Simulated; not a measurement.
# Geometry relaxation of C (part 1 of 2)

System: C (slab, 8 atoms in the cell).
Method: DFT PBEsol, scalar-relativistic, plane waves, PAW, no spin polarisation.

The structure derives from an entry of the Crystallography Open Database. The input holds or restrains some coordinates. It belongs to a series of runs on one base structure; here: clean slab, lower half held. Figures and captions count atoms from 1; the log counts them from 0 in places.

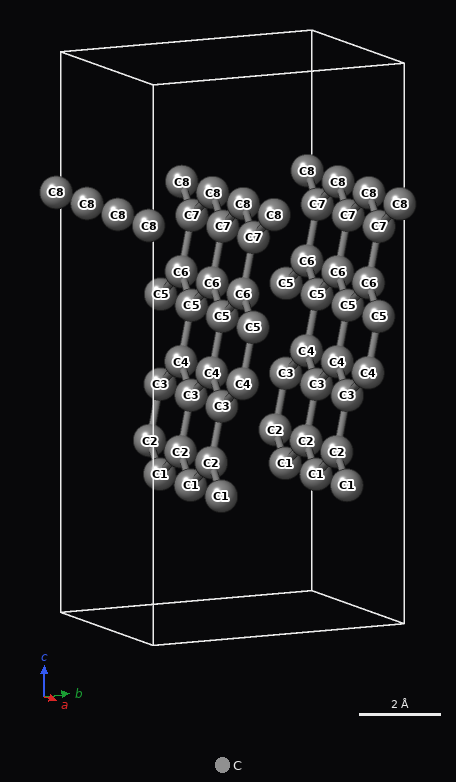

Fig. 1: The starting structure (ball-and-stick view of the 3 × 2 repeat of the cell, with the vacuum cut short, seen slightly off an axis; atoms are numbered from 1 in the order of the input). An atom can appear more than once, as a periodic image. Near neighbours in the periodic cell (some may lie outside the picture): C has 2 C at 1.42 Å; C has 3 C at 1.42 Å.

### Results in brief

- outcome: converged under the restraints of the input
- electrons treated: 32
- free energy: −1966.6513 eV
- work function, top face: 6.21 eV
- work function, bottom face: 6.74 eV
- Fermi energy: −2.148 eV
- gap on the k-point mesh: none (metallic)
- final volume: 216.11 Å³
- work function (upper face): 6.21 eV
- largest force (length of the vector) at the end, held atoms and coordinates included: 3.024 eV/Å
- hardware: 2 threads of Intel Xeon (Granite Rapids), 192 GiB of memory available, shared host
- wall time: 34 s (CPU time 68 s)
- peak memory: 0.59 GiB

### Remarks

Warnings of the run: the k-point mesh lowers the symmetry that the run can use; the exchange-correlation potential is rough where the density is thin.

### Input
```yaml
crystal:
  lattice:
    - [2.4589102516, 0.0, 0.0]
    - [-1.2294551258, 3.667449709, 0.0]
    - [0.0, 0.0, 23.9639274759]
  atoms:
    - { symbol: C, position: [0.7967867866, 0.5935735732, 0.3546997882] }
    - { symbol: C, position: [0.315595284, 0.631190568, 0.3837555834] }
    - { symbol: C, position: [0.3529778219, 0.7059556438, 0.441881331] }
    - { symbol: C, position: [0.8717863193, 0.7435726386, 0.4709371262] }
    - { symbol: C, position: [0.9091688572, 0.8183377144, 0.5290628738] }
    - { symbol: C, position: [0.4279773546, 0.8559547092, 0.558118669] }
    - { symbol: C, position: [0.4653598925, 0.930719785, 0.6162444166] }
    - { symbol: C, position: [0.9841683899, 0.9683367798, 0.6453002118] }
basis:
  ecutwfc: 420
kpoints:
  mp_grid: { grid: [12, 8, 1] }
hamiltonian:
  xc: pbesol
scf:
  occupations: { method: gaussian, width: 0.05 }
output:
  forces: true
  eigenvalues: true
  write_density: true
  write_potential: true
  elf: true
  volumetric_format: npy
relax:
  adjacent_minimum: "off"
  f_tol: 0.03
  max_steps: 70
  constraints: [{ sites: [0, 1, 2, 3] }]
efield:
  axis: 3
  dipole_correction: true
  ramp_width: 0.04
```

Launched with:
```bash
dft run input.yaml --threads 2 --pin off --max-ram 5120MiB --backend cpu --events-out ev --progress --plain --runs-dir out
```

### Output
```
Warning: crystal.symmetry: narrowed to the stabiliser of the k-point mesh — unitary ops 2 → 1; excluded 1 operation that carries a point of the 12×8×1 mesh (shift [0, 0, 0]) off the mesh (the run samples exactly the mesh kpoints.mp_grid names, as under crystal.symmetry.detect: false, and its converged state has the mesh's symmetry, not the crystal's; ε∞, the Born charges and the force constants of a linear response (`dielectric:` by the response, `phonons.method: dfpt`) are averaged over those of the crystal's operations that the state keeps within a tolerance, where `mesh_tensors`, `unaveraged_element` or `gamma_mean_max_change_ev_ang2` stands beside them; a row that `dielectric.field_direction` solves alone is averaged likewise, with nothing beside; a Γ-centred mesh of equal divisions is mapped onto itself by every operation and keeps the whole group, as does a half-shifted one under kpoints.further_shifts: images)
Engine: dft, x86_64-unknown-linux-gnu
Pseudopotentials: kind: paw
Pseudopotential: C, paw, valence charge 4, recommended cutoff 420 eV (normal), C.paw
Functional definition: PBEsol
  exchange = pbesol_x
  correlation = pbesol_c
Crystal: 8 atoms, lattice volume = 216.105 Å³
Basis set: ecut = 420 eV, 4241 PW (Γ), exchange–correlation on 36×54×324 points (8 copies of the dense FFT grid, shifted against one another)
Bands: 24, of which v1, the nominal top of the filled ones, is band 16 counted from 1 (15 counted from 0)
Symmetry: 1 space group operations
k-points: 50 of 96 (time reversal used)
Non-local potential: C, projectors of the file, l = 0: 2, l = 1: 2, l = 2: 1
PAW form: soft (Blöchl's): semilocal exchange-correlation on the pseudo side does not see the compensation charge
PAW frozen core: C, regenerated for the run's functional, and the local potential with it (the file was generated under x = pbe(κ = 0.804, μ = 0.2195149727645171), c = pbe(β = 0.06672455060314922))
PAW one-centre angular grid: C, 110 points (default); XC on 64 Gauss nodes
Initial density: superposition of atomic densities (neutral atoms: chi_scale 0, normalization atom), corrected by the library's trained network
Initial wavefunctions: pseudopotential atomic-orbital guess
Functional: x = pbesol(κ = 0.804, μ = 0.12345679012345678), c = pbesol(β = 0.046)
SCF iter   1: F=—  HF=-1966.605932 eV  |F-HF|=—  |Δ(HF+E_count)|=         —  Δρ=1.57e-2  dr2=3.36e-1  ethr=1.77e-3  p=0.000 e·Å  D=1.51e-13 V/Å  ΔV_dip=-0.00 eV  dr2_dipole=9.30e-6  V_vac-E_F(+/−)=7.55/7.55 eV  ⟨swp⟩=8.5  Hψ=7425  notcnv=0  defer=35
efield: sawtooth ramp at fractional position 0.9800 (placed from the atoms, in the widest stretch of the axis that holds none; the zero of the levels goes with the place), width 0.0400; the density the first Hamiltonian is built on has a dipole p = 0.000 e·Å; the dipole correction subtracts the counter field D = 1.51e-13 V/Å, which shifts the + side's vacuum level by -0.00 eV against the − side's; the planar-averaged density in the ramp window peaks in size at 5.4e-5 e/Å³
preconditioner: auto → LDOS  [metal: Δε(μ)=0.011 eV  Ē_g=13.602 eV  σ=0.050 eV  W_gap=0.12  n_scr=28 (ndim 8)  ℏωp=14.3 eV  f_vac=0.577  D(μ)=6.32/eV (n_scr^D=38)  β→1.0]
SCF iter   2: F=—  HF=-1966.564164 eV  |F-HF|=—  |Δ(HF+E_count)|=   4.18e-2  Δρ=8.59e-3  dr2=2.70e-1  ethr=1.05e-3  p=-0.000 e·Å  D=-9.64e-6 V/Å  ΔV_dip=0.00 eV  dr2_dipole=1.82e-7  V_vac-E_F(+/−)=7.09/7.09 eV  ⟨swp⟩=2.6  Hψ=2450  notcnv=0  defer=131
SCF iter   3: F=—  HF=-1966.532806 eV  |F-HF|=—  |Δ(HF+E_count)|=   3.14e-2  Δρ=5.46e-3  dr2=1.08e-1  ethr=8.44e-4  p=0.000 e·Å  D=1.57e-5 V/Å  ΔV_dip=-0.00 eV  dr2_dipole=1.52e-6  V_vac-E_F(+/−)=6.95/6.95 eV  ⟨swp⟩=2.9  Hψ=1950  notcnv=0  defer=131
SCF iter   4: F=—  HF=-1966.526718 eV  |F-HF|=—  |Δ(HF+E_count)|=   6.09e-3  Δρ=2.51e-3  dr2=2.59e-2  ethr=3.39e-4  p=-0.000 e·Å  D=-2.78e-5 V/Å  ΔV_dip=0.00 eV  dr2_dipole=3.11e-6  V_vac-E_F(+/−)=6.69/6.69 eV  ⟨swp⟩=1.9  Hψ=1238  notcnv=0  defer=131
SCF iter   5: F=—  HF=-1966.524226 eV  |F-HF|=—  |Δ(HF+E_count)|=   2.49e-3  Δρ=6.51e-4  dr2=2.16e-3  ethr=8.10e-5  p=0.000 e·Å  D=1.51e-6 V/Å  ΔV_dip=-0.00 eV  dr2_dipole=6.91e-6  V_vac-E_F(+/−)=6.60/6.60 eV  ⟨swp⟩=2.7  Hψ=1901  notcnv=0  defer=131
SCF iter   6: F=—  HF=-1966.524054 eV  |F-HF|=—  |Δ(HF+E_count)|=   1.72e-4  Δρ=3.04e-4  dr2=6.30e-4  ethr=6.76e-6  p=0.000 e·Å  D=6.74e-6 V/Å  ΔV_dip=-0.00 eV  dr2_dipole=4.25e-5  V_vac-E_F(+/−)=6.63/6.63 eV  ⟨swp⟩=2.4  Hψ=2197  notcnv=0  defer=125
SCF iter   7: F=—  HF=-1966.524005 eV  |F-HF|=—  |Δ(HF+E_count)|=   4.91e-5  Δρ=1.21e-4  dr2=8.95e-5  ethr=1.97e-6  p=-0.000 e·Å  D=-2.52e-5 V/Å  ΔV_dip=0.00 eV  dr2_dipole=7.71e-6  V_vac-E_F(+/−)=6.65/6.65 eV  ⟨swp⟩=1.9  Hψ=1222  notcnv=0  defer=125
SCF iter   8: F=-1966.524002 eV  HF=-1966.524009 eV  |F-HF|=6.72e-6  |Δ(HF+E_count)|=   3.99e-6  Δρ=5.48e-5  dr2=1.25e-5  ethr=7.03e-8  p=-0.000 e·Å  D=-9.04e-6 V/Å  ΔV_dip=0.00 eV  dr2_dipole=1.37e-6  V_vac-E_F(+/−)=6.67/6.67 eV  ⟨swp⟩=21.7  Hψ=12338  notcnv=0
SCF 1 converged in 8 iterations: F = -1966.524002 eV  dr2 = 1.25e-5
  greatest PAW one-centre occupation: 0.696 electrons in one spin orbital (limit 2), on the C atom at site 0 (counted from 0), in its partial waves of l = 0
relax step   1: F+E_penalty+E_count = -1966.52400207 eV  Δ(F+E_penalty+E_count) = +0.000e0 eV  max|allowed force component| = 3.103e0 eV/Å  Δτ_max = 0.0000 Å  (8 SCF iters, dr2 threshold 2.25e-5 eV, accepted)
Initial density: handed on by an earlier stage of this run
Initial wavefunctions: those handed on with the density
SCF iter   1: F=—  HF=-1966.617020 eV  |F-HF|=—  |Δ(HF+E_count)|=         —  Δρ=6.99e-3  dr2=1.13e0  ethr=3.10e-3  p=-0.000 e·Å  D=-9.04e-6 V/Å  ΔV_dip=0.00 eV  dr2_dipole=5.62e-1  V_vac-E_F(+/−)=6.63/6.63 eV  ⟨swp⟩=2.0  Hψ=2186  notcnv=0  defer=128
efield: sawtooth ramp at fractional position 0.9800 (handed on by an earlier solve), width 0.0400; the density the first Hamiltonian is built on has a dipole p = -0.000 e·Å; the dipole correction subtracts the counter field D = -9.04e-6 V/Å, which shifts the + side's vacuum level by +0.00 eV against the − side's; the planar-averaged density in the ramp window peaks in size at 4.3e-7 e/Å³
preconditioner: auto → LDOS  [metal: Δε(μ)=0.024 eV  Ē_g=13.649 eV  σ=0.050 eV  W_gap=0.27  n_scr=28 (ndim 8)  ℏωp=14.3 eV  f_vac=0.586  D(μ)=5.16/eV (n_scr^D=32)  β→1.0]
SCF iter   2: F=—  HF=-1966.602388 eV  |F-HF|=—  |Δ(HF+E_count)|=   1.46e-2  Δρ=2.49e-3  dr2=1.05e-1  ethr=3.10e-3  p=0.009 e·Å  D=7.86e-3 V/Å  ΔV_dip=-0.19 eV  dr2_dipole=4.88e-2  V_vac-E_F(+/−)=6.50/6.69 eV  ⟨swp⟩=1.4  Hψ=1646  notcnv=0  defer=125
SCF iter   3: F=—  HF=-1966.604669 eV  |F-HF|=—  |Δ(HF+E_count)|=   2.28e-3  Δρ=8.16e-4  dr2=2.39e-3  ethr=3.27e-4  p=0.008 e·Å  D=6.89e-3 V/Å  ΔV_dip=-0.17 eV  dr2_dipole=4.94e-4  V_vac-E_F(+/−)=6.51/6.68 eV  ⟨swp⟩=2.0  Hψ=1193  notcnv=0  defer=125
SCF iter   4: F=—  HF=-1966.604115 eV  |F-HF|=—  |Δ(HF+E_count)|=   5.54e-4  Δρ=4.16e-4  dr2=4.45e-4  ethr=7.48e-6  p=0.009 e·Å  D=7.55e-3 V/Å  ΔV_dip=-0.18 eV  dr2_dipole=2.20e-6  V_vac-E_F(+/−)=6.50/6.68 eV  ⟨swp⟩=2.0  Hψ=1927  notcnv=0  defer=125
SCF iter   5: F=—  HF=-1966.604072 eV  |F-HF|=—  |Δ(HF+E_count)|=   4.26e-5  Δρ=2.49e-4  dr2=4.77e-4  ethr=1.39e-6  p=0.010 e·Å  D=8.40e-3 V/Å  ΔV_dip=-0.20 eV  dr2_dipole=1.40e-4  V_vac-E_F(+/−)=6.48/6.69 eV  ⟨swp⟩=2.7  Hψ=1866  notcnv=0  defer=125
SCF iter   6: F=—  HF=-1966.604079 eV  |F-HF|=—  |Δ(HF+E_count)|=   6.70e-6  Δρ=1.64e-4  dr2=3.35e-4  ethr=1.39e-6  p=0.010 e·Å  D=8.69e-3 V/Å  ΔV_dip=-0.21 eV  dr2_dipole=1.24e-4  V_vac-E_F(+/−)=6.48/6.69 eV  ⟨swp⟩=1.3  Hψ=1120  notcnv=0  defer=125
SCF iter   7: F=-1966.604065 eV  HF=-1966.604079 eV  |F-HF|=1.32e-5  |Δ(HF+E_count)|=   3.39e-7  Δρ=7.00e-5  dr2=2.18e-5  ethr=3.13e-7  p=0.011 e·Å  D=8.92e-3 V/Å  ΔV_dip=-0.21 eV  dr2_dipole=3.06e-7  V_vac-E_F(+/−)=6.47/6.69 eV  ⟨swp⟩=21.1  Hψ=12237  notcnv=0
SCF 2 converged in 7 iterations: F = -1966.604065 eV  dr2 = 2.18e-5
  greatest PAW one-centre occupation: 0.700 electrons in one spin orbital (limit 2), on the C atom at site 7 (counted from 0), in its partial waves of l = 0
relax step   2: F+E_penalty+E_count = -1966.60406540 eV  Δ(F+E_penalty+E_count) = -8.006e-2 eV  max|allowed force component| = 1.911e0 eV/Å  Δτ_max = 0.0217 Å  (7 SCF iters, dr2 threshold 1.00e-4 eV, accepted)
SCF iter   1: F=—  HF=-1966.694419 eV  |F-HF|=—  |Δ(HF+E_count)|=         —  Δρ=1.08e-2  dr2=1.64e0  ethr=3.10e-3  p=0.011 e·Å  D=8.92e-3 V/Å  ΔV_dip=-0.21 eV  dr2_dipole=7.75e-1  V_vac-E_F(+/−)=6.42/6.64 eV  ⟨swp⟩=3.6  Hψ=3223  notcnv=0  defer=115
efield: sawtooth ramp at fractional position 0.9800 (handed on by an earlier solve), width 0.0400; the density the first Hamiltonian is built on has a dipole p = 0.011 e·Å; the dipole correction subtracts the counter field D = 8.92e-3 V/Å, which shifts the + side's vacuum level by -0.21 eV against the − side's; the planar-averaged density in the ramp window peaks in size at 3.3e-7 e/Å³
preconditioner: auto → LDOS  [metal: Δε(μ)=0.030 eV  Ē_g=13.696 eV  σ=0.050 eV  W_gap=0.31  n_scr=28 (ndim 8)  ℏωp=14.3 eV  f_vac=0.587  D(μ)=4.35/eV (n_scr^D=28)  β→1.0]
SCF iter   2: F=—  HF=-1966.666661 eV  |F-HF|=—  |Δ(HF+E_count)|=   2.78e-2  Δρ=6.62e-3  dr2=4.03e-1  ethr=3.10e-3  p=0.026 e·Å  D=2.16e-2 V/Å  ΔV_dip=-0.52 eV  dr2_dipole=1.67e-1  V_vac-E_F(+/−)=6.20/6.72 eV  ⟨swp⟩=2.0  Hψ=1782  notcnv=0  defer=137
SCF iter   3: F=—  HF=-1966.652616 eV  |F-HF|=—  |Δ(HF+E_count)|=   1.40e-2  Δρ=1.77e-3  dr2=1.78e-2  ethr=1.26e-3  p=0.022 e·Å  D=1.83e-2 V/Å  ΔV_dip=-0.44 eV  dr2_dipole=5.76e-3  V_vac-E_F(+/−)=6.26/6.70 eV  ⟨swp⟩=2.2  Hψ=1258  notcnv=0  defer=138
SCF iter   4: F=—  HF=-1966.651239 eV  |F-HF|=—  |Δ(HF+E_count)|=   1.38e-3  Δρ=9.15e-4  dr2=3.06e-3  ethr=5.58e-5  p=0.024 e·Å  D=2.00e-2 V/Å  ΔV_dip=-0.48 eV  dr2_dipole=4.88e-5  V_vac-E_F(+/−)=6.23/6.71 eV  ⟨swp⟩=2.2  Hψ=1885  notcnv=0  defer=138
SCF iter   5: F=—  HF=-1966.651046 eV  |F-HF|=—  |Δ(HF+E_count)|=   1.92e-4  Δρ=6.38e-4  dr2=1.95e-3  ethr=9.56e-6  p=0.025 e·Å  D=2.09e-2 V/Å  ΔV_dip=-0.50 eV  dr2_dipole=1.22e-4  V_vac-E_F(+/−)=6.22/6.72 eV  ⟨swp⟩=2.1  Hψ=1522  notcnv=0  defer=138
SCF iter   6: F=—  HF=-1966.650866 eV  |F-HF|=—  |Δ(HF+E_count)|=   1.80e-4  Δρ=3.05e-4  dr2=4.35e-4  ethr=6.09e-6  p=0.026 e·Å  D=2.19e-2 V/Å  ΔV_dip=-0.53 eV  dr2_dipole=6.09e-6  V_vac-E_F(+/−)=6.21/6.73 eV  ⟨swp⟩=1.3  Hψ=1100  notcnv=0  defer=138
SCF iter   7: F=—  HF=-1966.650871 eV  |F-HF|=—  |Δ(HF+E_count)|=   5.00e-6  Δρ=1.60e-4  dr2=1.43e-4  ethr=1.36e-6  p=0.027 e·Å  D=2.25e-2 V/Å  ΔV_dip=-0.54 eV  dr2_dipole=3.47e-5  V_vac-E_F(+/−)=6.20/6.74 eV  ⟨swp⟩=2.8  Hψ=1693  notcnv=0  defer=138
SCF iter   8: F=-1966.650872 eV  HF=-1966.650883 eV  |F-HF|=1.10e-5  |Δ(HF+E_count)|=   1.15e-5  Δρ=8.03e-5  dr2=2.37e-5  ethr=3.13e-7  p=0.027 e·Å  D=2.24e-2 V/Å  ΔV_dip=-0.54 eV  dr2_dipole=4.04e-7  V_vac-E_F(+/−)=6.21/6.74 eV  ⟨swp⟩=22.3  Hψ=12408  notcnv=0
SCF 3 converged in 8 iterations: F = -1966.650872 eV  dr2 = 2.37e-5
  greatest PAW one-centre occupation: 0.704 electrons in one spin orbital (limit 2), on the C atom at site 7 (counted from 0), in its partial waves of l = 0
relax step   3: F+E_penalty+E_count = -1966.65087187 eV  Δ(F+E_penalty+E_count) = -4.681e-2 eV  max|allowed force component| = 1.090e-1 eV/Å  Δτ_max = 0.0643 Å  (8 SCF iters, dr2 threshold 1.00e-4 eV, accepted)
iter 1 solved again at ethr=2.92e-5 eV; its pass at ethr=3.10e-3 eV (dr2=9.34e-3 eV) is discarded
SCF iter   1: F=—  HF=-1966.653090 eV  |F-HF|=—  |Δ(HF+E_count)|=         —  Δρ=2.55e-3  dr2=9.47e-3  ethr=2.92e-5  p=0.027 e·Å  D=2.24e-2 V/Å  ΔV_dip=-0.54 eV  dr2_dipole=4.29e-5  V_vac-E_F(+/−)=6.21/6.74 eV  ⟨swp⟩=2.1  Hψ=4025  notcnv=0  defer=138
efield: sawtooth ramp at fractional position 0.9800 (handed on by an earlier solve), width 0.0400; the density the first Hamiltonian is built on has a dipole p = 0.027 e·Å; the dipole correction subtracts the counter field D = 2.24e-2 V/Å, which shifts the + side's vacuum level by -0.54 eV against the − side's; the planar-averaged density in the ramp window peaks in size at 7.5e-7 e/Å³
preconditioner: auto → LDOS  [metal: Δε(μ)=0.035 eV  Ē_g=13.673 eV  σ=0.050 eV  W_gap=0.38  n_scr=28 (ndim 8)  ℏωp=14.3 eV  f_vac=0.587  D(μ)=5.28/eV (n_scr^D=34)  β→1.0]
SCF iter   2: F=—  HF=-1966.652149 eV  |F-HF|=—  |Δ(HF+E_count)|=   9.41e-4  Δρ=1.92e-3  dr2=7.08e-3  ethr=2.92e-5  p=0.027 e·Å  D=2.27e-2 V/Å  ΔV_dip=-0.54 eV  dr2_dipole=5.23e-5  V_vac-E_F(+/−)=6.20/6.74 eV  ⟨swp⟩=2.1  Hψ=1994  notcnv=0  defer=138
SCF iter   3: F=—  HF=-1966.650242 eV  |F-HF|=—  |Δ(HF+E_count)|=   1.91e-3  Δρ=2.35e-4  dr2=1.06e-4  ethr=2.21e-5  p=0.027 e·Å  D=2.26e-2 V/Å  ΔV_dip=-0.54 eV  dr2_dipole=2.36e-5  V_vac-E_F(+/−)=6.20/6.74 eV  ⟨swp⟩=2.4  Hψ=1786  notcnv=0  defer=138
SCF iter   4: F=—  HF=-1966.650233 eV  |F-HF|=—  |Δ(HF+E_count)|=   8.95e-6  Δρ=7.56e-5  dr2=1.70e-5  ethr=3.30e-7  p=0.027 e·Å  D=2.27e-2 V/Å  ΔV_dip=-0.54 eV  dr2_dipole=1.34e-6  V_vac-E_F(+/−)=6.20/6.74 eV  ⟨swp⟩=2.6  Hψ=1836  notcnv=0  defer=138
SCF iter   5: F=—  HF=-1966.650223 eV  |F-HF|=—  |Δ(HF+E_count)|=   9.21e-6  Δρ=4.66e-5  dr2=9.47e-6  ethr=5.33e-8  p=0.027 e·Å  D=2.28e-2 V/Å  ΔV_dip=-0.55 eV  dr2_dipole=1.97e-6  V_vac-E_F(+/−)=6.20/6.75 eV  ⟨swp⟩=1.3  Hψ=1193  notcnv=0  defer=138
SCF iter   6: F=—  HF=-1966.650224 eV  |F-HF|=—  |Δ(HF+E_count)|=   7.59e-7  Δρ=2.93e-5  dr2=6.80e-6  ethr=2.96e-8  p=0.027 e·Å  D=2.29e-2 V/Å  ΔV_dip=-0.55 eV  dr2_dipole=2.78e-6  V_vac-E_F(+/−)=6.20/6.75 eV  ⟨swp⟩=2.5  Hψ=1679  notcnv=0  defer=138
SCF iter   7: F=—  HF=-1966.650224 eV  |F-HF|=—  |Δ(HF+E_count)|=   1.93e-7  Δρ=1.55e-5  dr2=1.76e-6  ethr=2.13e-8  p=0.027 e·Å  D=2.29e-2 V/Å  ΔV_dip=-0.55 eV  dr2_dipole=6.57e-7  V_vac-E_F(+/−)=6.20/6.75 eV  ⟨swp⟩=1.0  Hψ=1061  notcnv=0  defer=138
SCF iter   8: F=—  HF=-1966.650225 eV  |F-HF|=—  |Δ(HF+E_count)|=   4.35e-7  Δρ=5.20e-6  dr2=1.22e-7  ethr=5.51e-9  p=0.027 e·Å  D=2.30e-2 V/Å  ΔV_dip=-0.55 eV  dr2_dipole=1.11e-10  V_vac-E_F(+/−)=6.20/6.75 eV  ⟨swp⟩=1.2  Hψ=1070  notcnv=0  defer=138
SCF iter   9: F=-1966.650225 eV  HF=-1966.650225 eV  |F-HF|=5.13e-8  |Δ(HF+E_count)|=   6.22e-8  Δρ=3.27e-6  dr2=4.24e-8  ethr=3.13e-10  p=0.027 e·Å  D=2.30e-2 V/Å  ΔV_dip=-0.55 eV  dr2_dipole=1.20e-9  V_vac-E_F(+/−)=6.20/6.75 eV  ⟨swp⟩=18.6  Hψ=9829  notcnv=0
SCF 4 converged in 9 iterations: F = -1966.650225 eV  dr2 = 4.24e-8
  greatest PAW one-centre occupation: 0.705 electrons in one spin orbital (limit 2), on the C atom at site 7 (counted from 0), in its partial waves of l = 0
relax step   4: F+E_penalty+E_count = -1966.65022493 eV  Δ(F+E_penalty+E_count) = +6.469e-4 eV  max|allowed force component| = 2.315e-1 eV/Å  Δτ_max = 0.0201 Å  (9 SCF iters, rejected (line search))
```
